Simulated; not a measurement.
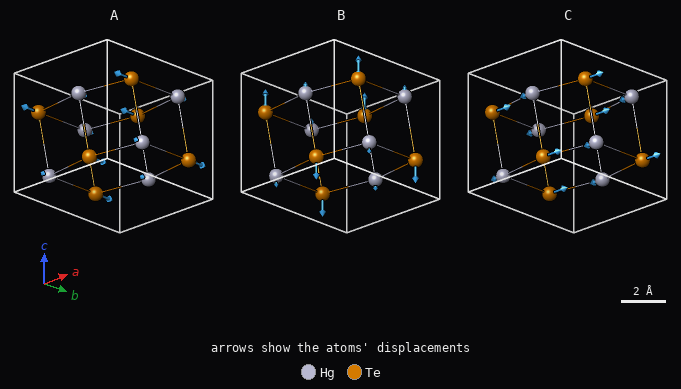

Modes of a crystal of HgTe, space group Cmcm (No. 63), at the zone centre. Displacements are drawn as blue arrows; their common scale and sign are arbitrary. Style: ball-and-stick. Shown: the conventional cell (2 times the calculation's cell), from a free direction. Lengths and directions refer to the drawn axes.

Theory: DFT PBE, scalar-relativistic, plane waves, PAW.

Give the symmetry species and the selection rules of each.

Answer. A is A_g, Raman-active by symmetry (69 cm⁻¹). B is B₃g, Raman-active by symmetry (117 cm⁻¹). C is B₃u, infrared-active by symmetry (94 cm⁻¹). The crystal has a centre of inversion, so no mode is both. In a metal the free carriers screen the infrared response.

Timing: the PBE phonon run behind this took 9.7 min on 2 threads of Intel Xeon at 2.5 GHz (Skylake/Cascade Lake), with a peak memory of 1.4 GiB. The host was shared with other jobs. The program was a development build.
